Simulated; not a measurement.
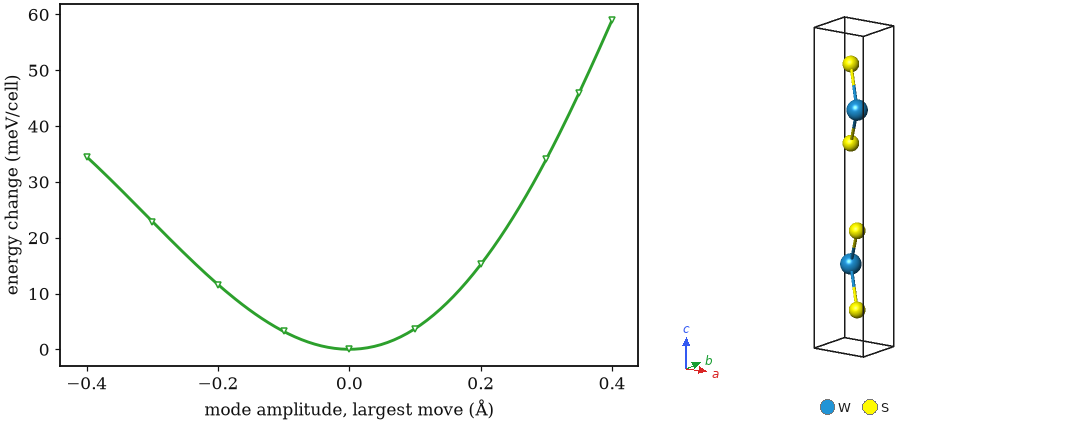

Plotted: energy change against mode amplitude for WS₂, space group P6_3/mmc (No. 194). The cell is drawn beside the plot.

The given structure:
```yaml
crystal:
  lattice:
    - [3.14613, 0.00000, 0.00000]
    - [-1.57307, 2.72463, 0.00000]
    - [0.00000, 0.00000, 12.69173]
  atoms:
    - { symbol: W, position: [0.33333, 0.66667, 0.25000] }
    - { symbol: W, position: [0.66667, 0.33333, 0.75000] }
    - { symbol: S, position: [0.33333, 0.66667, 0.62649] }
    - { symbol: S, position: [0.66667, 0.33333, 0.12649] }
    - { symbol: S, position: [0.33333, 0.66667, 0.87351] }
    - { symbol: S, position: [0.66667, 0.33333, 0.37351] }
```

Displacement pattern for amplitude 1 (x, y, z for each atom, in the order of the cell):
```json
{"atom": "W1", "x": "0.71", "y": "0.71", "z": "0.00"}
{"atom": "W2", "x": "-0.71", "y": "-0.71", "z": "0.00"}
{"atom": "S3", "x": "-0.70", "y": "-0.70", "z": "0.00"}
{"atom": "S4", "x": "0.70", "y": "0.70", "z": "0.00"}
{"atom": "S5", "x": "-0.70", "y": "-0.70", "z": "0.00"}
{"atom": "S6", "x": "0.70", "y": "0.70", "z": "0.00"}
```

Method: a normal mode of the cell frozen into a crystal at growing amplitude, by plane-wave density functional theory with PAW datasets, free energies less that of the undisturbed cell, pressure positive in compression; scalar-relativistic. Level: PBEsol, no spin polarisation.

wave cutoff 420 eV; k mesh 12×12×2; occupations Gaussian; smearing width 0.05 eV; k shift (0, 0, 0) (mesh steps); start relaxed.

From this curve and the settings, what does the calculation give for the force along the mode, pressure and gap on the k mesh at the same points?

The force along the mode goes from 0.1105 eV/Å at mode amplitude −0.40 Å to −0.2700 eV/Å at 0.40 Å, not monotonically, with a high of 0.1185 eV/Å at −0.30 Å, and changes sign near 0.00 Å. The pressure goes from 0.238 GPa at mode amplitude −0.40 Å to 0.382 GPa at 0.40 Å, not monotonically, with a low of 0.004 GPa at 0.00 Å. The gap on the k mesh stays open and runs from 1.083 eV at mode amplitude −0.40 Å to 1.057 eV at 0.40 Å, with its largest value, 1.098 eV, at 0.00 Å.

```csv
"mode amplitude, largest move (Å)",force along the mode (eV/Å),pressure (GPa),gap on the k mesh (eV)
-0.40,0.1105,0.238,1.083
-0.30,0.1185,0.158,1.086
-0.20,0.1023,0.081,1.091
-0.10,0.0617,0.025,1.096
0.00,0.0000,0.004,1.098
0.10,-0.0750,0.028,1.096
0.20,-0.1538,0.102,1.088
0.30,-0.2232,0.224,1.075
0.35,-0.2501,0.300,1.067
0.40,-0.2700,0.382,1.057
```

Time and hardware: 10 of the runs behind this (PBEsol single point; inputs of 6 atoms) took 2.4 to 10 s of wall time each (median 9 s), on 2 threads of Intel Xeon Platinum 8488C (Sapphire Rapids). Launch command: `dft run input.yaml --threads 2 --pin off --max-ram 5120MiB --backend cpu --events-out ev --progress --plain --runs-dir out`. The hosts were shared, so the times are rough. The program was a development build.
